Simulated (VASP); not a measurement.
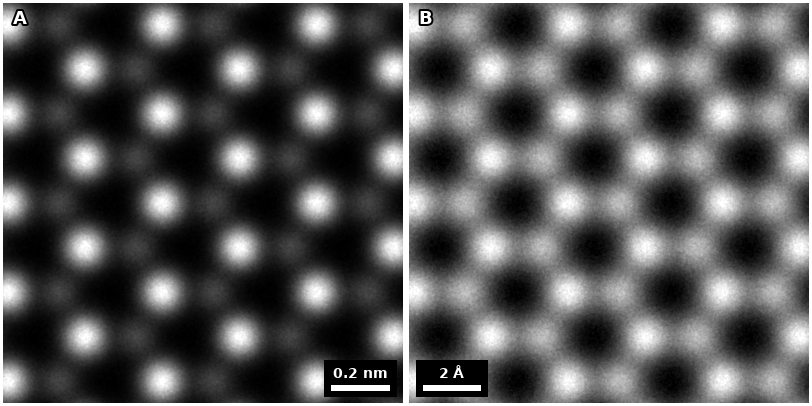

Two simulated images of the same area of AlGaN₂ (P3m1, No. 156) along [001], with a probe of 1.14 Å. One is incoherent Z contrast (Z^1.8 per atom), the other the projected potential of neutral atoms blurred by the probe (iDPC-like, thin sample). Brightness is counted from the darkest point of the image. Shot noise was added. Structure: the end point of a relaxation with VASP 6.6.1, VASP Kohn-Sham DFT of a periodic cell, LDA, VASP PAW LDA potentials, recommended.

Which panel is which, and how can one tell?

A is the Z-contrast image and B the potential image. The columns of 1 Al + 1 N per repeat reach about 26 % of the brightest peak (1 Ga + 1 N) in A but about 74 % in B, mainly since the potential grows much more slowly with atomic number.

Timing: the LDA cell relaxation behind this (4 atoms in its input) took 64 s on 2 MPI ranks of Intel Xeon Platinum 8259CL (Skylake/Cascade Lake). Launch command: `mpirun -np 2 vasp_std > vasp.out`. The host was shared with other jobs, which can slow a run.
